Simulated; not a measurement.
# TiSi₂: what the fields show

The calculation's input:

```
crystal:
  lattice:
    - [-1.472872, 1.71213, 4.212083]
    - [1.472872, -1.71213, 4.212083]
    - [1.472872, 1.71213, -4.212083]
  atoms:
    - { symbol: Ti, position: [0.0, 0.0, 0.0] }
    - { symbol: Si, position: [0.670078, 0.670078, 0.0] }
    - { symbol: Si, position: [0.329922, 0.329922, 0.0] }
hamiltonian:
  xc: pbesol
  pseudopotentials: { kind: paw }
kpoints:
  mp_grid: { grid: [12, 12, 12] }
scf:
  occupations: { method: fermi_dirac, width: 0.05 }
output:
  forces: true
  stress: true
  eigenvalues: true
  write_density: true
  write_potential: true
  elf: true
  volumetric_format: npy
```

Run with:

```sh
dft run input.yaml --threads 2 --pin off --max-ram 5632MiB --backend cpu --events-out ev --progress --plain --runs-dir out
```

Below, planes, directions and counts refer to the conventional cell (a = 2.95 Å, b = 3.42 Å, c = 8.42 Å, α = 90.00°, β = 90.00°, γ = 90.00°).

Space group Immm; a cell that goes back to a database of computed crystals (as listed there, or changed since), not necessarily the ambient phase; computed pressure about −4 GPa in this cell.

Method: Kohn-Sham DFT of a periodic cell, PBEsol, built-in PAW.

In a PAW calculation such maps are meaningful between the atoms, not at the nuclei.

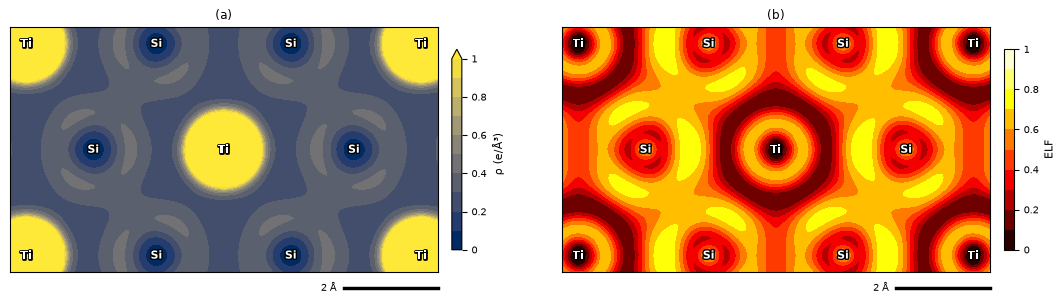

Figure 1. (a) valence charge density (pseudo); (b) electron localisation function on the (11̄0) plane of the conventional cell.

### Interpret the plot.

- The plane passes through Ti and Si nuclei.
- Ti–Si (2.67 Å): the density is about 0.27 e/Å³ at the midpoint; the ELF peaks at about 0.75 in the valence shell of Si, 0.9 Å from its nucleus, and is about 0.35 at the midpoint.
- Ti–Si (2.78 Å): ρ is about 0.27 e/Å³ halfway; the ELF peaks at about 0.80 in the valence shell of Si, 0.9 Å from its nucleus, and is about 0.45 at the midpoint.
- Between the atoms the lowest density in this plane is 0.22 e/Å³.
- The features right at Ti lie inside the PAW spheres, where the map follows smoothed inner orbitals and isn't to be read closely.

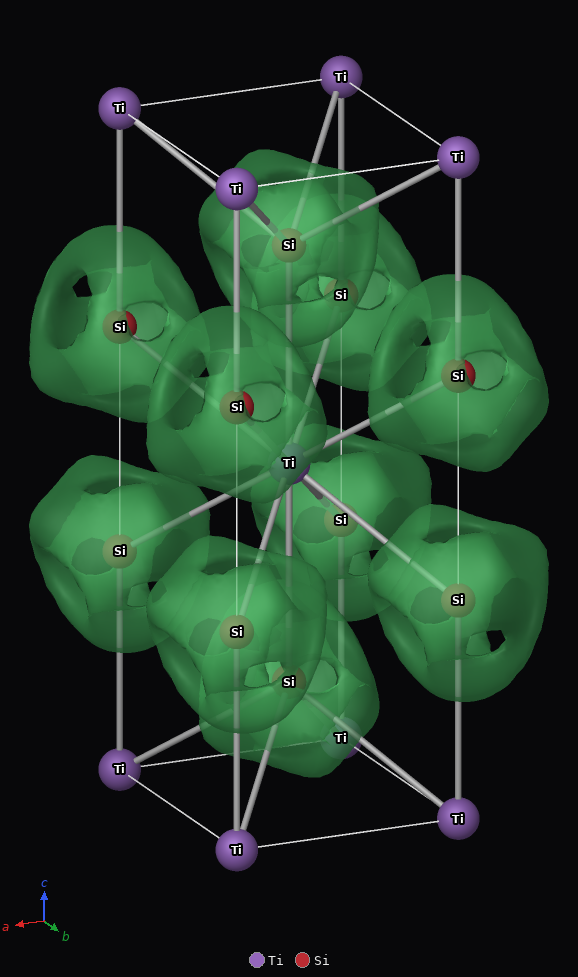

Figure 2. Isosurface of the electron localisation function at 0.65 (green), seen at an oblique angle. Only the valence region is drawn (cores and ρ < 0.01 e/Å³ removed). Sticks mark near contacts.

### Identify the bonds, lone pairs and shells in this picture.

The ELF exceeds this value in four regions wrapped around Si (the valence shell of each), counted in one cell of 6 atoms. Any copies at cell faces, edges or corners count once.

### Does the calculation give a band gap?

It is gapless in this calculation (a metal or semimetal).
